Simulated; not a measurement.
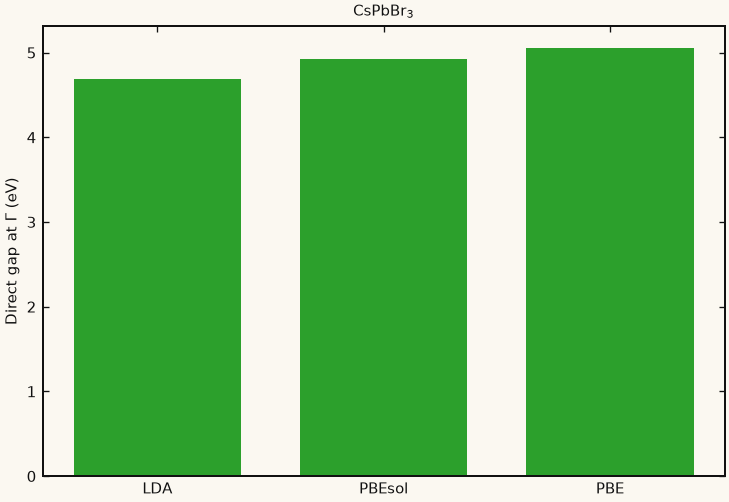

Direct gap at Γ, by several methods on one cell of cubic perovskite-type CsPbBr₃, space group Pm-3m (No. 221), 5 atoms in the cell; cubic a = 5.870 Å. All runs are without spin-orbit coupling and carry no moments. The smallest gap is indirect or lies off these points.

```csv
method,program,Γ (eV)
LDA,unnamed code,4.69
PBEsol,unnamed code,4.93
PBE,unnamed code,5.06
```

Question: Estimate the r2SCAN values. It was run as: r2SCAN, built-in PAW, 5×5×5 k mesh, 500 eV cutoff, Fermi-Dirac smearing of 0.05 eV.

Answer: A meta-GGA of this kind opens the gap over the LDA and GGA values shown, the highest of which is 5.06 eV (PBE) at Γ. r2SCAN gives 5.71 eV at Γ, which is +0.65 eV from PBE at Γ.

Question: How do the methods rank at Γ?

Answer: From low to high: LDA 4.69, PBEsol 4.93, PBE 5.06, r2SCAN 5.71 eV.

Settings. LDA: built-in PAW, 5×5×5 k mesh, 420 eV cutoff, Fermi-Dirac smearing of 0.05 eV. PBEsol: built-in PAW, 5×5×5 k mesh, 420 eV cutoff, Fermi-Dirac smearing of 0.05 eV. PBE: built-in PAW, 5×5×5 k mesh, 420 eV cutoff, Fermi-Dirac smearing of 0.05 eV.

These are four of the 6 methods that were run on this cell. Spin-orbit coupling is left out, which matters for Pb and Br. CsPbBr3 is cubic only at high temperature; at room temperature it is distorted. LDA, PBEsol and r2SCAN: the PAW data sets were made with another functional. Over all k points computed the smallest gap is 1.39 eV in LDA, 1.43 eV in PBEsol, 1.53 eV in PBE and 1.89 eV in r2SCAN.

Wall times with 5 atoms in the input: PBE band structure, 17 s on 2 threads; PBEsol band structure, 17 s on 2 threads; LDA band structure, 29 s on one thread; r2SCAN band structure, 35 s on 2 threads. They ran on various Arm Neoverse and Intel Xeon processors. Each time covers all that its run computed. The hosts were shared with other jobs. The program was a development build.
